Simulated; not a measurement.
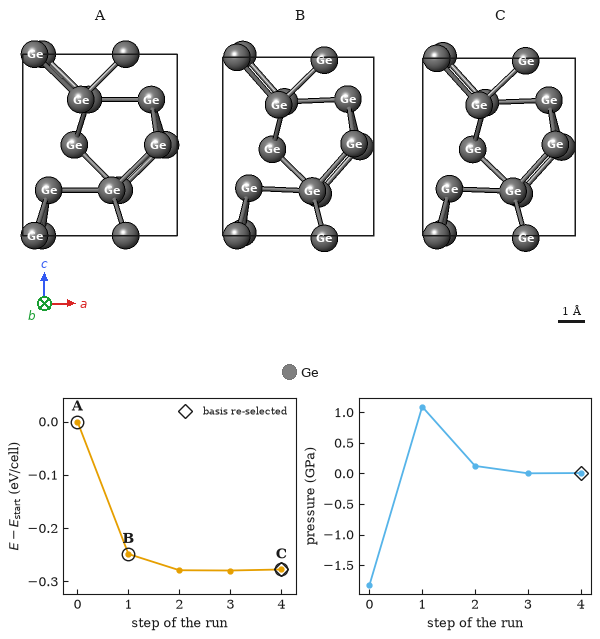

Frames of a relaxation of solid Ge (set up in P4_32_12), marked on the history of the run. The picture is a ball-and-stick view of the cell of the calculation, seen along the b axis.

The run lets cell and atoms move.

Theory: Kohn-Sham DFT of a periodic cell, PBEsol with D3(BJ), built-in PAW.

Input
```yaml
crystal:
  lattice:
    - [5.93, 0.0, 0.0]
    - [0.0, 5.93, 0.0]
    - [0.0, 0.0, 6.98]
  atoms:
    - { symbol: Ge, position: [0.375, 0.1667, 0.75] }
    - { symbol: Ge, position: [0.3333, 0.875, 0.5] }
    - { symbol: Ge, position: [0.625, 0.8333, 0.25] }
    - { symbol: Ge, position: [0.6667, 0.125, 0.0] }
    - { symbol: Ge, position: [0.875, 0.3333, 0.5] }
    - { symbol: Ge, position: [0.8333, 0.625, 0.75] }
    - { symbol: Ge, position: [0.125, 0.6667, 0.0] }
    - { symbol: Ge, position: [0.1667, 0.375, 0.25] }
    - { symbol: Ge, position: [0.575, 0.425, 0.25] }
    - { symbol: Ge, position: [0.925, 0.925, 0.5] }
    - { symbol: Ge, position: [0.425, 0.575, 0.75] }
    - { symbol: Ge, position: [0.075, 0.075, 0.0] }
hamiltonian:
  xc: pbesol
  pseudopotentials: { kind: paw }
  dispersion: d3bj
kpoints:
  mp_grid: { grid: [5, 5, 4] }
scf:
  occupations: { method: fermi_dirac, width: 0.05 }
output:
  forces: true
  stress: true
  eigenvalues: true
relax:
  f_tol: 0.01
  max_steps: 40
  cell: { stress_tol: 0.05 }
```

Command:
```bash
dft run input.yaml --threads 4 --pin off --max-ram 11264MiB --backend cpu --events-out ev --progress --plain --runs-dir out
```

**Describe the path.**

After 3 accepted moves (4 points after the start) the energy has fallen by 0.278 eV per cell of the calculation. The largest force component goes from 0.6 to 0.0044 eV/Å. Pressure: −1.83 GPa at the start and 0.01 GPa at the end. At 1 point the geometry stayed and the basis and grid were re-selected for the new cell (energy shift of 1.9 meV per cell of the calculation at most each time). The largest moves relative to the cell, 0.13 Å, are those of Ge atoms. The volume changes by −4.3 %, with a = b 5.930 → 5.868 Å (−1.0 %), c 6.980 → 6.819 Å (−2.3 %). Among the contacts that change: Ge–Ge 2.551 → 2.475 Å, Ge–Ge 2.439 → 2.461 Å, Ge–Ge 2.469 → 2.487 Å. Among the angles between lasting bonds that change: Ge–Ge–Ge 99.8° → 105.7°, Ge–Ge–Ge 131.8° → 127.3°, Ge–Ge–Ge 107.2° → 103.4°. The space group stays P4_32_12 (No. 96). Energy changes below include the shifts from bases selected anew. From step 0 to 1: Ge atoms move most (0.14 Å), volume −5.7 %, energy −0.248 eV per cell of the calculation. From step 1 to 4: Ge atoms move most (0.02 Å), volume +1.5 %, energy −29.0 meV per cell of the calculation.

```
step  E − E(0), meV/atom  largest force component, eV/Å  pressure, GPa  volume, Å³/atom                      note
   0                0.00                         0.6012          -1.83           20.454                          
   1              -20.71                         0.0956           1.09           19.280                          
   2              -23.24                         0.0181           0.12           19.538                          
   3              -23.29                         0.0044           0.00           19.568                          
   4              -23.13                         0.0044           0.01           19.568  same geometry, new basis
```

The PBEsol+D3(BJ) cell relaxation behind this (12 atoms in its input) took 56 s (wall time) on 4 threads of Arm Neoverse V2, with a peak memory of 0.95 GiB. The host was shared, so the time is rough. The program was a development build.
